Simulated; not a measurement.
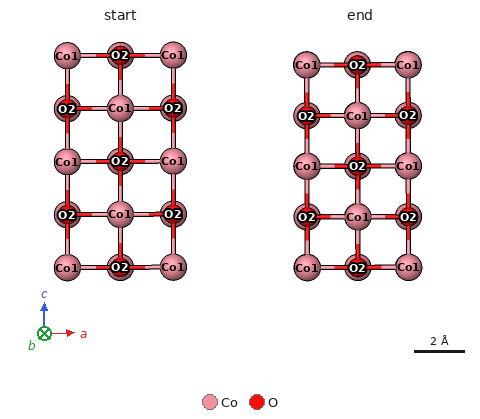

The structure of a crystal of CoO (set up in R-3m) before (left) and after (right) a relaxation, at one scale.

Style: ball-and-stick. Shown: the larger cell on standard axes (4 times the calculation's cell), repeated 1 × 1 × 2 with one cell outlined, along the b axis.

Case: no spin polarisation.

Method: DFT r2SCAN, scalar-relativistic, plane waves, PAW. Settings: plane-wave cutoff 500 eV; k-point mesh 12 × 12 × 12; occupations gaussian; smearing width 0.02 eV; no spin polarisation; cell and atoms relaxed; force threshold 0.01 eV/Å; at most 60 steps.

What changed between the two?

Answer. Over 4 accepted moves (5 points after the start) the energy falls by 108 meV per atom. All forces vanish by symmetry, so only the cell relaxes. The pressure goes from −25.16 to −0.04 GPa. The SCF was repeated once at an unchanged geometry on a basis and grid sized afresh for the cell, which shifted the energy by 1.7 meV per atom at most. No atom moves by more than 0.005 Å relative to the cell. The volume changes by −12.7 %, with a = b = c 4.247 → 4.060 Å (−4.4 %), α 90.3° → 90.0°, β 89.7° → 90.0°, γ 89.7° → 90.0°. Some distances before and after: Co1–O2 2.124 → 2.030 Å. Within 0.06 Å the space group is Fm-3m at the start and Fm-3m at the end; at a tighter tolerance it can be lower.

Limits of the set-up: an element that often carries a moment was run without spin polarisation.

The r2SCAN cell relaxation behind this (2 atoms in its input) took 82 s of wall time on one thread of Intel Xeon at 2.5 GHz (Skylake/Cascade Lake), with a peak memory of 0.46 GiB. Launch command: `dft run input.yaml --threads 1 --pin off --max-ram 2560MiB --backend cpu --events-out ev --progress --plain --runs-dir out`. The host was shared, so the time is rough. The program was a development build.
